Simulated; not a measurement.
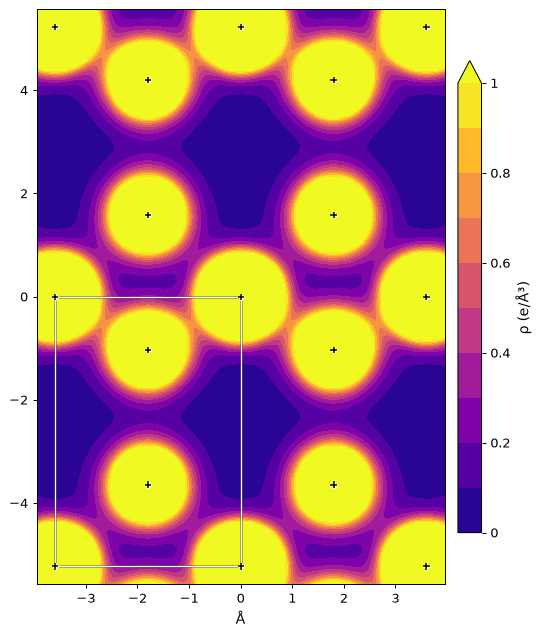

The valence pseudo-density on a plane through atoms (crosses mark nuclei in the plane).

The calculation used an electronic-structure code, DFT r2SCAN, scalar-relativistic, plane waves, PAW.

Candidates:
A. Sn, a = 3.18 Å, b = 3.18 Å, c = 6.12 Å, α = 90.00°, β = 90.00°, γ = 90.00°. Space group I4/mmm; changed on purpose from its base cell (strain +0.0500 x Voigt [0, 0, 1, 0, 0, 0], atoms carried along); computed pressure about −4 GPa in this cell.
B. ZrO2, a = 3.60 Å, b = 3.60 Å, c = 5.23 Å, α = 90.00°, β = 90.00°, γ = 90.00°. Space group P4₂/nmc.
C. Ni3Ge, a = 3.53 Å, b = 3.53 Å, c = 3.53 Å, α = 90.00°, β = 90.00°, γ = 90.00°. Space group Pm-3m; a cell that goes back to a database of computed crystals (as listed there, or changed since), not necessarily the ambient phase; computed without spin polarisation.

Which system is this?

Answer. Candidate B: ZrO2 on the (010) plane of the conventional cell, which holds Zr and O. Zr–O (2.07 Å): ρ at the midpoint is about 0.72 e/Å³. Zr–O (2.40 Å): ρ at the midpoint is about 0.32 e/Å³.

Timing: 3 timed runs behind this (r2SCAN single point) took 36 to 84 s of wall time each, on one thread of AMD EPYC (Zen 3). Launch command: `dft run input.yaml --threads 1 --pin off --max-ram 2560MiB --backend cpu --events-out ev --progress --plain --runs-dir out`. The hosts were shared, and the program was a development build.
